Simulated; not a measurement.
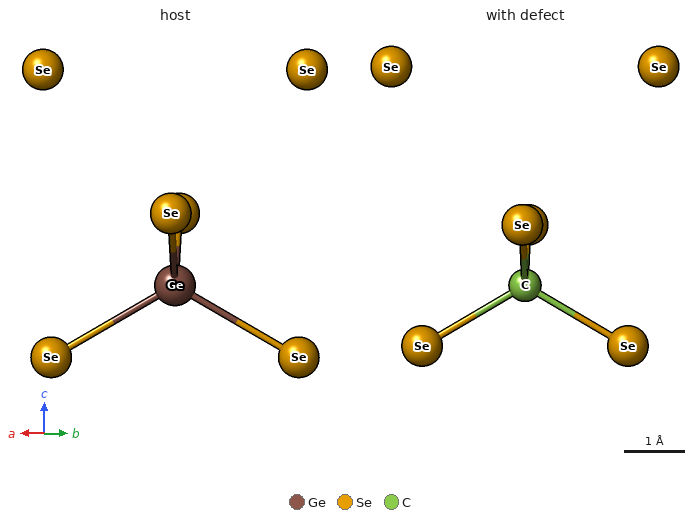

Left: perfect GeSe$_{2}$. Right: the same region with one point defect, after relaxing the atoms in a supercell of 48 sites. The picture is a ball-and-stick view of the atoms within 4.6 Å of one point, in a slice 4.2 Å thick across the line of sight, seen along [110].

Computed with an electronic-structure code, DFT PBE, scalar-relativistic, plane waves, PAW. (plane-wave cutoff 420 eV; k-point mesh 2 × 2 × 2; occupations gaussian; smearing width 0.01 eV; collinear spin) The cell is small and the k-mesh coarse, so the numbers are rough. A uniform background neutralises the charged cell. The axes drawn are those of the host's conventional cell.

Which defect is it?

A germanium atom is replaced by carbon.

The charge state of the cell is +1.

What does the relaxation do around it?

In the host the Ge atom has 4 Se at 2.40 Å; the C atom ends with 4 Se at 2.00 Å. Of the host's atoms, a selenium atom moves furthest from its site, by 0.40 Å.

Wall-clock times with 48 atoms in the input, where recorded: PBE single point, 57 s on 4 threads of Intel Xeon Platinum 8259CL (Skylake/Cascade Lake); PBE relaxation, 8.4 min on 4 threads of Arm Neoverse V1. This isn't a like-for-like benchmark. The machines were shared with other jobs. The program was a development build.
